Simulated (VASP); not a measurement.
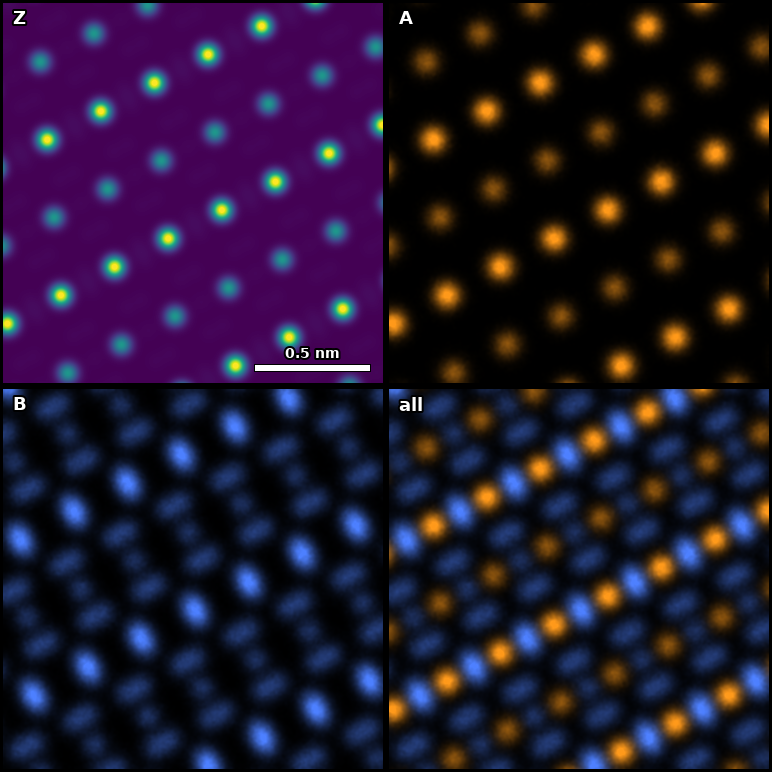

WO₃ (P6/mmm, No. 191) along [102]. Panel Z: Simulated incoherent Z contrast: every atom adds Z^1.7 spread by a probe of 0.72 Å full width; channelling and multiple scattering are left out. The other panels are simulated element maps (the number of atoms of one element along the beam, blurred by 0.9 Å, with counting noise; each on its own scale, no channelling); the last overlays them. Model: an entry of the Crystallography Open Database, as set up for an electronic-structure calculation.

Space group P6/mmm (No. 191). a = 7.298 Å, b = 7.298 Å, c = 3.899 Å, α = 90.00°, β = 90.00°, γ = 120.00°
```json
{"atom": "W", "site": "3f", "symmetry": "mmm", "x": "0.0000", "y": "0.5000", "z": "0.0000"}
{"atom": "O", "site": "6l", "symmetry": "mm2", "x": "0.4240", "y": "0.2120", "z": "0.0000"}
{"atom": "O", "site": "3g", "symmetry": "mmm", "x": "0.0000", "y": "0.5000", "z": "0.5000"}
```

### Which element does each lettered map show?

A: W, B: O. The projected cell (2.66 × 6.32 Å, 90°) holds 10 columns: 8 of O and 2 of W. No column is shared by two of the mapped elements.

Time and hardware: the PBE single point behind this (12 atoms in its input) took 3.6 min of wall time on one MPI rank of Intel Xeon Platinum 8259CL (Skylake/Cascade Lake). The command was `mpirun -np 1 vasp_std > vasp.out`. The host was shared, so the time is rough.
